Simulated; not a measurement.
# VPbO3: a trial structure relaxed

Aim: relax VPbO3 from this start, structure listed in a database for this formula (Pm-3m, No. 221), and see where it ends.

Program: an electronic-structure code. Level of theory: DFT PBE, scalar-relativistic, plane waves, PAW. These are calculated values, not measurements.

## (1) The structure to begin with

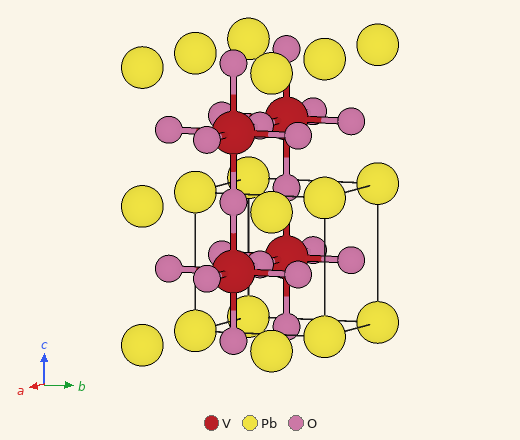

Start, viewed slightly off an axis; vanadium red, lead yellow, oxygen pink. 2×1×2 cells are drawn. Atoms on the faces are drawn again on the opposite ones.

As a file:

```
V Pb O
1.0
     3.93257    0.00000    0.00000
     0.00000    3.93257    0.00000
     0.00000    0.00000    3.93257
V Pb O
1 1 3
Direct
  0.50000 0.50000 0.50000
  0.00000 0.00000 0.00000
  0.00000 0.50000 0.50000
  0.50000 0.50000 0.00000
  0.50000 0.00000 0.50000
```

## (2) Quick check of gap, pressure and forces

The input, input.yaml:

```yaml
crystal:
  lattice:
    - [3.932572, 0.0, 0.0]
    - [0.0, 3.932572, 0.0]
    - [0.0, 0.0, 3.932572]
  atoms:
    - { symbol: V, position: [0.5, 0.5, 0.5], spin: 2.0 }
    - { symbol: Pb, position: [0.0, 0.0, 0.0] }
    - { symbol: O, position: [0.0, 0.5, 0.5] }
    - { symbol: O, position: [0.5, 0.5, 0.0] }
    - { symbol: O, position: [0.5, 0.0, 0.5] }
basis:
  ecutwfc: 420
kpoints:
  mp_grid: { grid: [4, 4, 4] }
hamiltonian:
  xc: pbe
scf:
  occupations: { method: gaussian, width: 0.1 }
  lower_state_search: "off"
output:
  forces: true
  stress: true
  eigenvalues: true
  populations: true
magnetization:
  spin_polarized: true
```

Started as:

```sh
> dft run input.yaml --threads 1 --pin off --max-ram 2560MiB --backend cpu --events-out ev --progress --plain --runs-dir out
```

Standard output, cut to the lines that bear on the results:

```text
Warning: RAYON_NUM_THREADS=1 ignored (pool sized by the plan → 1); use --threads N
[...]
Pseudopotentials: kind: paw
Pseudopotential: V, paw, valence charge 13, recommended cutoff 420 eV (normal), V.paw
Pseudopotential: Pb, paw, valence charge 14, recommended cutoff 420 eV (normal), Pb.paw
Pseudopotential: O, paw, valence charge 6, recommended cutoff 420 eV (normal), O.paw
Functional definition: PBE
[...]
Crystal: 5 atoms, lattice volume = 60.818 Å³
Basis set: ecut = 420 eV, 1213 PW (Γ), exchange–correlation on 54×54×54 points (8 copies of the dense FFT grid, shifted against one another)
Bands: 29, of which v1, the nominal top of the filled ones, is band 23 counted from 1 (22 counted from 0)
Symmetry: 48 space group operations
Space group: Pm-3m (ITA 221), of the structure as read, at distance tolerance 3.9e-5 Å
Magnetic group: BNS 221.92 (UNI 1594), of the structure as read, at distance tolerance 3.9e-5 Å
k-points: 10 of 64
[...]
Starting moments: Σ|m| = 2 μB on 1 of 5 sites
[...]
SCF iter   1: F=—  HF=-16523.542083 eV  |F-HF|=—  |Δ(HF+E_count)|=         —  Δρ=6.12e-2 (↑2.42e-2 ↓6.12e-2)  dr2=5.46e0  dr2_m=4.53e-1  M=1.084 μB ∫|m|=1.567 μB  β_m=0.30  ethr=3.10e-3  ⟨swp⟩=6.0  Hψ=2200  notcnv=0
[...]
spin=Collinear: Resta preconditioning applied to the charge; magnetization (m = ρ↑ − ρ↓) channel mixes plain (no charge-response kernel on spin).
[...]
SCF converged after 45 iterations
Magnetization: 0.6250 μB (22.8125 up, 22.1875 down)
Absolute magnetization: 0.6669 μB (∫|ρ↑−ρ↓|, with the PAW one-centre terms)
Spin contamination: 0.0080 ħ² per cell (⟨S²⟩ above its minimum at these occupations)
Per-site moments (μB) at R_I (Å): [(0.4995903985138633, 0.811092975), (-0.004124775259298916, 1.1470586855905416), (-0.001996032886626495, 0.811092975), (-0.0019960328866264893, 0.811092975), (-0.001996032886626593, 0.811092975)]
Free energy (F): -16522.899707 eV
[...]
E sigma→0 (E₀):  -16522.890007 eV
Entropy (-TS):   -0.019399 eV (-3.880 meV/atom)
Fermi energy:    12.200868 eV
[...]
--- Forces (eV/Å), atoms counted from 1 ---
  atom   1  V     -0.00000000     0.00000000    -0.00000000
  atom   2  Pb     0.00000000     0.00000000     0.00000000
  atom   3  O     -0.00000000    -0.00000000     0.00000000
  atom   4  O      0.00000000    -0.00000000    -0.00000000
  atom   5  O      0.00000000    -0.00000000    -0.00000000
[...]
--- Stress (GPa, compression-positive) ---
       -4.329890       0.000000       0.000000
        0.000000      -4.329890      -0.000000
        0.000000      -0.000000      -4.329890
  P = ⅓ Tr σ = -4.3299 GPa (-43.299 kbar)
--- Band table (eV; the first three rows and the last of 20) ---
[...]
--- Löwdin populations: 5 sites ---
  site symbol       q [e]    m [muB]
     0      V     11.7035     0.6409
     1     Pb     13.0037    -0.0044
     2      O      6.7098    -0.0051
     3      O      6.7098    -0.0051
     4      O      6.7098    -0.0051
  spilling = 0.003631 (of n_electrons = 45.000000)
```

Wall time 24 s (1 thread of Arm Neoverse V1, shared host); peak memory 0.38 GiB.

Site by site:

```csv
atom,moment in the atom's sphere (μB),Löwdin electrons
V1,0.50,11.70
Pb2,0.00,13.00
O3,0.00,6.71
O4,0.00,6.71
O5,0.00,6.71
```

The Löwdin counts miss 0.16 of the 45 electrons, which the atomic orbitals do not span, so they are no charges.

From the probe: pressure -4.3 GPa, largest force 0.00 eV/Å, gap on this mesh none (metal). With stress or forces this large, a rough relaxation on a coarse mesh goes ahead of the careful one.

## (3) A loose first relaxation

input.yaml, as its differences from that of step 2:

```diff
@@ -6,3 +6,3 @@
   atoms:
-    - { symbol: V, position: [0.5, 0.5, 0.5], spin: 2.0 }
+    - { symbol: V, position: [0.5, 0.5, 0.5], spin: 0.55 }
     - { symbol: Pb, position: [0.0, 0.0, 0.0] }
@@ -27 +27,6 @@
   spin_polarized: true
+relax:
+  adjacent_minimum: "off"
+  f_tol: 0.04
+  max_steps: 70
+  cell: { stress_tol: 0.4 }
```

Started as:

```sh
> dft run input.yaml --threads 1 --pin off --max-ram 2560MiB --backend cpu --events-out ev --progress --plain --runs-dir out
```

Standard output, cut to the lines that bear on the results:

```text
Warning: RAYON_NUM_THREADS=1 ignored (pool sized by the plan → 1); use --threads N
[...]
[... 5 set-up lines as earlier in the session ...]
[...]
Crystal: 5 atoms, lattice volume = 60.818 Å³
Basis set: ecut = 420 eV, 1213 PW (Γ), exchange–correlation on 54×54×54 points (8 copies of the dense FFT grid, shifted against one another)
Bands: 28, of which v1, the nominal top of the filled ones, is band 23 counted from 1 (22 counted from 0)
[... 2 set-up lines as earlier in the session ...]
Magnetic group: BNS 221.92 (UNI 1594), of the structure as read, at distance tolerance 3.9e-5 Å
[...]
  F+E_penalty+E_count = -16522.92034849 eV   max|allowed force component| = 4.457e-30 eV/Å   (the final SCF, on the basis selected at the relaxed cell)
  cell:  # Å, volume = 59.3049 Å³
    - [3.89969072086286, 5.817913373669775e-34, 4.172848212839011e-34]
    - [5.817913373669775e-34, 3.89969072086286, -3.209883240645393e-35]
    - [4.172848212839011e-34, -3.209883240645393e-35, 3.89969072086286]
  atoms:
    - { symbol: V, position: [0.5, 0.5, 0.5] }
    - { symbol: Pb, position: [1.61205424854111e-35, -1.900285467025078e-36, -1.5304312486115592e-36] }
    - { symbol: O, position: [-5.305494995207147e-36, 0.5, 0.5] }
    - { symbol: O, position: [0.5, 0.5, 3.826078121513957e-37] }
    - { symbol: O, position: [0.5, 1.4028953112300351e-37, 0.5] }
--- Löwdin populations: 5 sites ---
  site symbol       q [e]    m [muB]
     0      V     11.7107     0.6344
     1     Pb     13.0058    -0.0048
     2      O      6.7064    -0.0028
     3      O      6.7064    -0.0028
     4      O      6.7064    -0.0028
  spilling = 0.003651 (of n_electrons = 45.000000)
```

Wall time 16 s (1 thread of Arm Neoverse V1, shared host); peak memory 0.34 GiB.

The steps of the relaxation:

```csv
step,energy from step 1 (eV/cell),largest force component (eV/Å),pressure (GPa),volume (Å³)
1,0.0000,0.0000,-4.33,60.82
2,-0.0255,0.0000,-0.28,59.44
3,-0.0204,0.0000,-0.41,59.44
4,-0.0211,0.0000,0.01,59.30
5,-0.0206,0.0000,0.00,59.30
```

Step 1 is the start. Steps 3, 5 each repeat the geometry before them on a plane-wave basis chosen anew, so the energy can jump there without any move.

|  | before | after | change |
| --- | --- | --- | --- |
| a (Å) | 3.933 | 3.900 | -0.8 % |
| b (Å) | 3.933 | 3.900 | -0.8 % |
| c (Å) | 3.933 | 3.900 | -0.8 % |
| volume (Å³/atom) | 12.16 | 11.86 | -2.5 % |
| shortest distance (Å) | 1.966 | 1.950 | -0.8 % |
| space group (0.01 Å) | Pm-3m | Pm-3m | same |

The run keeps the 48 symmetry operations of the start, so it could not have lowered the symmetry.

Site by site:

```csv
atom,moment in the atom's sphere (μB),Löwdin electrons
V1,0.49,11.71
Pb2,0.00,13.01
O3,0.00,6.71
O4,0.00,6.71
O5,0.00,6.71
```

The Löwdin counts miss 0.16 of the 45 electrons, which the atomic orbitals do not span, so they are no charges.

## (4) Relaxing cell and atoms

The input, input.yaml:

```yaml
crystal:
  lattice:
    - [3.8996907209, 0.0, 0.0]
    - [0.0, 3.8996907209, 0.0]
    - [0.0, 0.0, 3.8996907209]
  atoms:
    - { symbol: V, position: [0.5, 0.5, 0.5], spin: 0.54 }
    - { symbol: Pb, position: [0.0, 0.0, 0.0] }
    - { symbol: O, position: [0.0, 0.5, 0.5] }
    - { symbol: O, position: [0.5, 0.5, 0.0] }
    - { symbol: O, position: [0.5, 0.0, 0.5] }
basis:
  ecutwfc: 420
kpoints:
  mp_grid: { grid: [10, 10, 10] }
hamiltonian:
  xc: pbe
scf:
  occupations: { method: gaussian, width: 0.1 }
output:
  forces: true
  stress: true
  eigenvalues: true
  populations: true
  write_density: true
  write_potential: true
  elf: true
  volumetric_format: npy
magnetization:
  spin_polarized: true
relax:
  adjacent_minimum: "off"
  f_tol: 0.01
  max_steps: 80
  cell: { stress_tol: 0.05 }
```

Started as:

```sh
> dft run input.yaml --threads 1 --pin off --max-ram 2560MiB --backend cpu --events-out ev --progress --plain --runs-dir out
```

Standard output, cut to the lines that bear on the results:

```text
Warning: RAYON_NUM_THREADS=1 ignored (pool sized by the plan → 1); use --threads N
[...]
[... 5 set-up lines as earlier in the session ...]
[...]
Crystal: 5 atoms, lattice volume = 59.305 Å³
Basis set: ecut = 420 eV, 1189 PW (Γ), exchange–correlation on 54×54×54 points (8 copies of the dense FFT grid, shifted against one another)
Bands: 28, of which v1, the nominal top of the filled ones, is band 23 counted from 1 (22 counted from 0)
[... 2 set-up lines as earlier in the session ...]
Magnetic group: BNS 221.92 (UNI 1594), of the structure as read, at distance tolerance 3.9e-5 Å
[...]
--- Relaxed structure (3 steps of the walk, 3 accepted, 2 SCFs on fresh bases) ---
  F+E_penalty+E_count = -16522.98163729 eV   max|allowed force component| = 8.635e-30 eV/Å   (the final SCF, on the basis selected at the relaxed cell)
  cell:  # Å, volume = 59.1390 Å³
    - [3.896052216111594, -1.4043239177823594e-34, 8.024708101613482e-36]
    - [-1.4043239177823594e-34, 3.896052216111594, 0.0]
    - [1.6049416203226965e-35, 0.0, 3.896052216111594]
  atoms:
    - { symbol: V, position: [0.5, 0.5, 0.5] }
    - { symbol: Pb, position: [-8.231122595024948e-35, 1.646224519004551e-36, 8.848456789663609e-36] }
    - { symbol: O, position: [3.2924490380086625e-35, 0.5, 0.5] }
    - { symbol: O, position: [0.5, 0.5, -4.1155612975238364e-37] }
    - { symbol: O, position: [0.5, 5.7617858165282694e-36, 0.5] }
--- Löwdin populations: 5 sites ---
  site symbol       q [e]    m [muB]
     0      V     11.7237     0.4508
     1     Pb     13.0099     0.0024
     2      O      6.7011    -0.0091
     3      O      6.7011    -0.0091
     4      O      6.7011    -0.0091
  spilling = 0.003624 (of n_electrons = 45.000000)
```

Wall time 86 s (1 thread of Arm Neoverse V1, shared host); peak memory 0.46 GiB.

The steps of the relaxation:

| step | energy from step 1 (eV/cell) | largest force component (eV/Å) | pressure (GPa) | volume (Å³) |
| --- | --- | --- | --- | --- |
| 1 | 0.0000 | 0.0000 | -0.51 | 59.30 |
| 2 | -0.0008 | 0.0000 | -0.04 | 59.16 |
| 3 | -0.0001 | 0.0000 | -0.06 | 59.16 |
| 4 | -0.0002 | 0.0000 | 0.00 | 59.14 |
| 5 | -0.0002 | 0.0000 | 0.00 | 59.14 |

Step 1 is the start. Steps 3, 5 each repeat the geometry before them on a plane-wave basis chosen anew, so the energy can jump there without any move.

|  | before | after | change |
| --- | --- | --- | --- |
| a (Å) | 3.900 | 3.896 | -0.1 % |
| b (Å) | 3.900 | 3.896 | -0.1 % |
| c (Å) | 3.900 | 3.896 | -0.1 % |
| volume (Å³/atom) | 11.86 | 11.83 | -0.3 % |
| shortest distance (Å) | 1.950 | 1.948 | -0.1 % |
| space group (0.01 Å) | Pm-3m | Pm-3m | same |

Forces and stress were held to the start's 48 operations: a distortion of lower symmetry was not tested.

By site:

```csv
atom,moment in the atom's sphere (μB),Löwdin electrons
V1,0.34,11.72
Pb2,0.00,13.01
O3,-0.01,6.70
O4,-0.01,6.70
O5,-0.01,6.70
```

The Löwdin counts miss 0.16 of the 45 electrons, which the atomic orbitals do not span, so they are no charges.

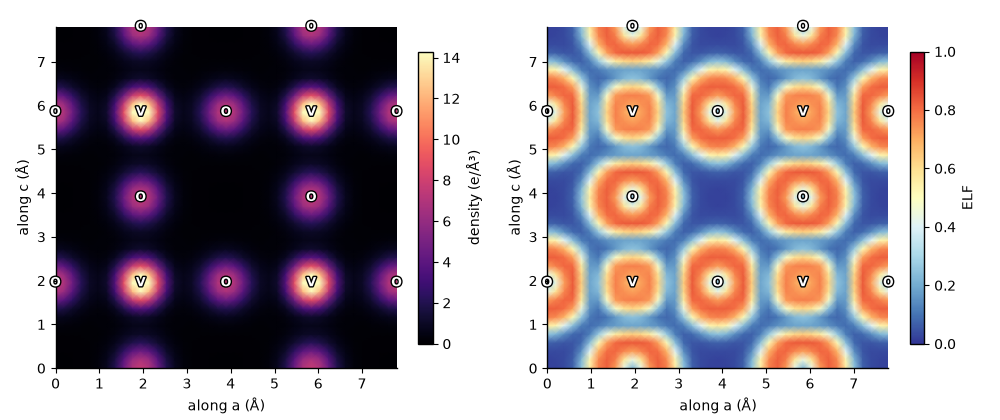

Density (left) and ELF (right) in a lattice plane of the grid's cell (edges 3.90 and 3.90 Å, at 0.500 of the third edge), which holds V and O. Only atoms in the plane are labelled; the density scale stops at 14.30 e/Å³. Both are smooth fields of the valence electrons: close to the nuclei they are not physical.

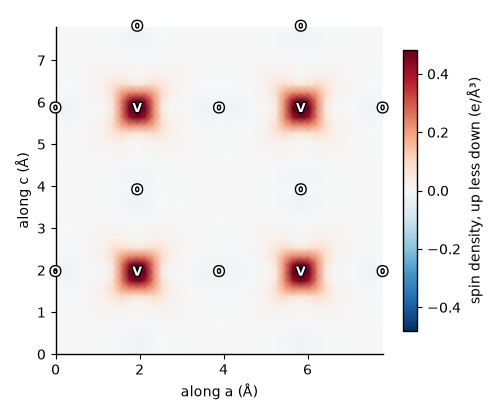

Spin density in a lattice plane of the grid's cell (edges 3.90 and 3.90 Å, at 0.500 of the third edge), which holds V and O.

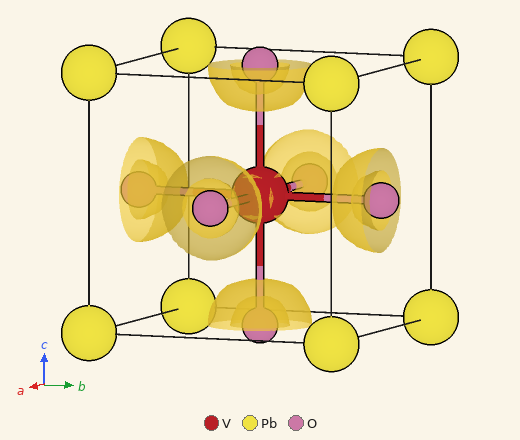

Surface of ELF = 0.77, drawn in one cell.

The highest ELF values outside the cores: 0.83 in the shell around O, 0.6 Å from O.

## (5) A further run, with the input changed

The input, input.yaml:

```yaml
crystal:
  lattice:
    - [3.8960522161, 0.0, 0.0]
    - [0.0, 3.8960522161, 0.0]
    - [0.0, 0.0, 3.8960522161]
  atoms:
    - { symbol: V, position: [0.5, 0.5, 0.5], spin: 2.0 }
    - { symbol: Pb, position: [0.0, 0.0, 0.0] }
    - { symbol: O, position: [0.0, 0.5, 0.5] }
    - { symbol: O, position: [0.5, 0.5, 0.0] }
    - { symbol: O, position: [0.5, 0.0, 0.5] }
basis:
  ecutwfc: 420
kpoints:
  mp_grid: { grid: [10, 10, 10] }
hamiltonian:
  xc: pbe
scf:
  occupations: { method: gaussian, width: 0.1 }
  max_iter: 80
output:
  forces: true
  eigenvalues: true
  stress: true
```

Started as:

```sh
> dft run input.yaml --threads 1 --pin off --max-ram 2560MiB --backend cpu --events-out ev --progress --plain --runs-dir out
```

Standard output:

```text
Error: inconsistent input (magnetization.spin_polarized): false but per-atom `spin:`, `per_species`, `initial_magnetization`, `magnetic_field`, or `spin_locking` is set
```

Wall time 0.02 s (1 thread of Arm Neoverse V1, shared host); peak memory 0.031 GiB.

## (6) Why it ended so

The program refused the input before any cycle. The line that matters: «inconsistent input (magnetization.spin_polarized): false but per-atom `spin:`, `per_species`, `initial_magnetization`, `magnetic_field`, or `spin_locking` is set»

Look at the input: magnetization.spin_polarized is missing. The atoms carry spins in the input while the run has one spin channel.

What to do: set magnetization.spin_polarized to true.

## (7) Results

Formation energies count from the elements, computed with the same settings in runs not shown here.

```
                          quantity                                                                      value
                              cell  a = 3.896 Å, b = 3.896 Å, c = 3.896 Å, α = 90.00°, β = 90.00°, γ = 90.00°
                       space group                                                            Pm-3m (No. 221)
                            volume                                                              11.83 Å³/atom
                   gap on the mesh                                                               none (metal)
formation energy from the elements                                                             -1.850 eV/atom
                    largest moment                                                                    0.34 μB
```

What this shows: The space group stayed Pm-3m, and from the first guess the volume went from 12.16 to 11.83 Å³/atom. With -1.85 eV/atom it lies under the elements, which doesn't yet make it stable against other compounds of them. The runs treat Pb without spin-orbit coupling.
